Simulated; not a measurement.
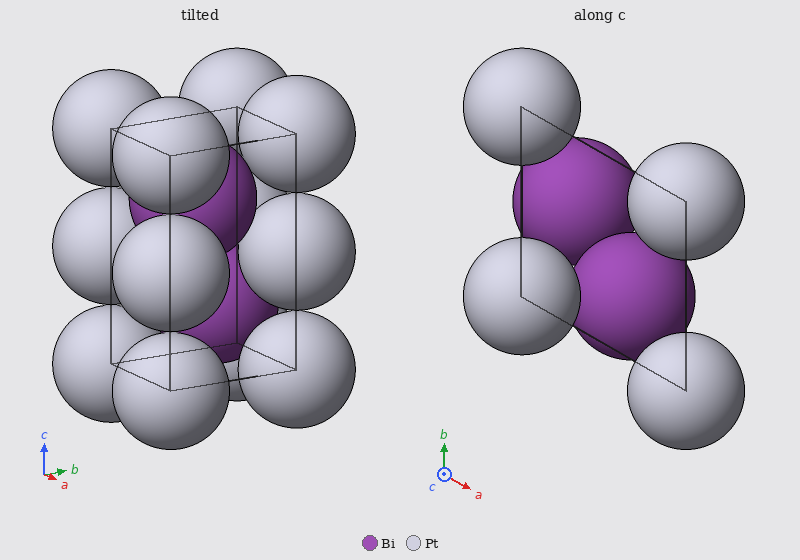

The figure gives a space-filling picture of the atoms, viewed slightly off an axis and along the c axis. The frame is the conventional unit cell; atoms at its boundary are shown with their periodic copies. Cell: a = 4.36 Å, b = 4.36 Å, c = 5.49 Å, α = 90.00°, β = 90.00°, γ = 120.00°.

It goes back to a structure as deposited in the Crystallography Open Database. Earlier steps of the study, as a rule a relaxation of our own, may have changed the cell and positions, so they can lie some per cent off the listed ones. It was the input of a calculation with the program.

Characterise what is shown.

The solid is BiPt. It belongs to space group P6_3/mmc (No. 194) and has a primitive hexagonal lattice. The arrangement is known as nickel arsenide (NiAs) type. It has 4 atoms to the cell (2 Bi, 2 Pt). The neighbours of Bi are six Pt at about 2.9 Å. Pt is linked to six Bi and two Pt in a distorted cubic arrangement (about 2.9 Å to Bi, 2.7 Å to Pt).

Results below were computed with an electronic-structure code, DFT PBEsol, scalar-relativistic, plane waves, PAW; the settings were an energy cutoff of 420 eV, a 12×12×8 sampling of the Brillouin zone, Gaussian smearing of 0.1 eV, no spin polarisation.

Metal or not?

No gap: in this calculation bands cross the Fermi level.

Predict the Bader charges.

Bi +0.71 e; Pt -0.71 e.

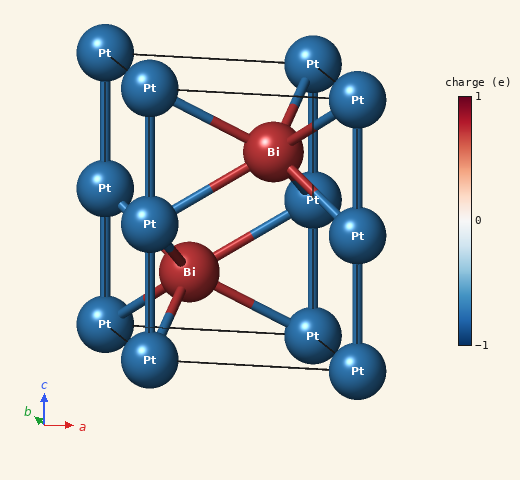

The atoms coloured by those charges. The run's cell of 4 atoms is drawn.

Are forces and stress small enough to call this relaxed?

Yes. All forces vanish to within 0.01 eV/Å. The pressure is 0.0 GPa, close to zero.

A run of the PBEsol single point behind this (4 atoms in its input) took 1.8 min on one thread of Arm Neoverse V1, with a peak memory of 0.76 GiB. The command was `dft run input.yaml --threads 1 --pin off --max-ram 2560MiB --backend cpu --events-out ev --progress --plain --runs-dir out`. The host was shared, so the time is rough. The program was a development build.
